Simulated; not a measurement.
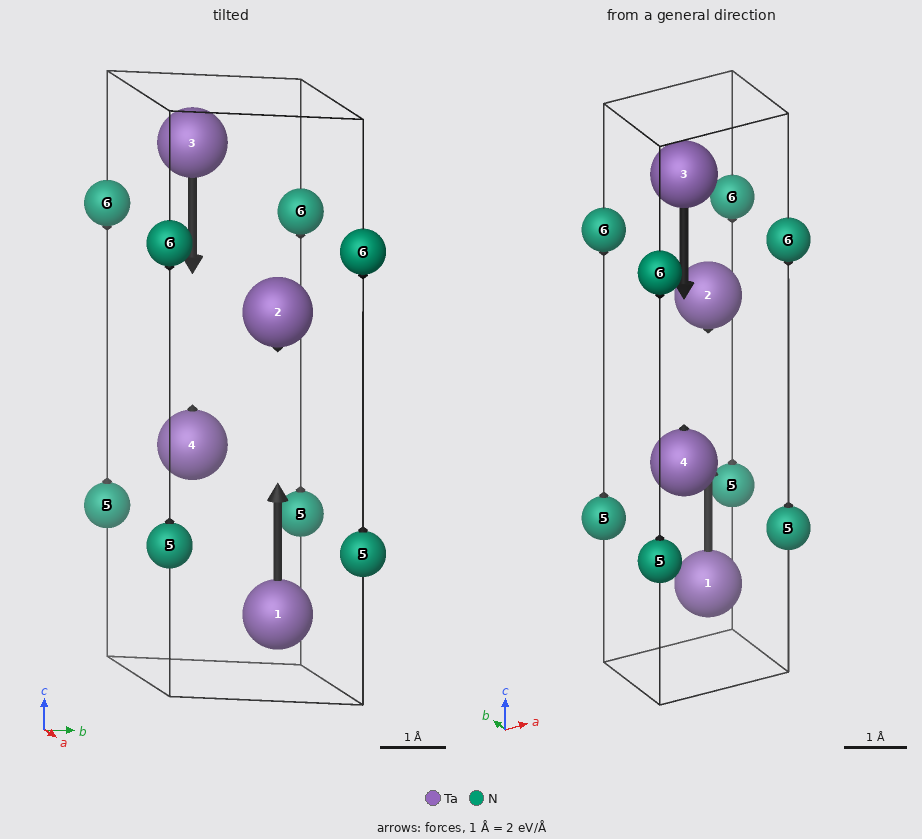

The crystal in a spheres-only representation, seen slightly off an axis and from a general direction. The simulation cell is drawn as a box. The arrows are the computed forces on the atoms.

System: Ta2N. The numbers come from DFT PBEsol, scalar-relativistic, plane waves, PAW, using E_cut = 420 eV, k-points on a 17×17×5 grid, Gaussian smearing of 0.15 eV, no spin polarisation.

Is the structure at a minimum of the energy?

Answer. No. The atoms still feel forces of up to about 3.2 eV/Å, far above a usual threshold of 0.01 to 0.03 eV/Å.

Name the atom under the greatest force.

Answer. Ta1 and Ta3, about 3.2 eV/Å.

Its origin is a structure listed in the Materials Project. The crystal was then opened or pressed together across a cut. The program was used for an electronic-structure calculation on it.

Run time: the PBEsol single point behind this (6 atoms in its input) took 8.8 s (wall time) on 2 threads of Arm Neoverse V2, with a peak memory of 0.55 GiB. The host was shared, so the time is rough. The program was a development build.
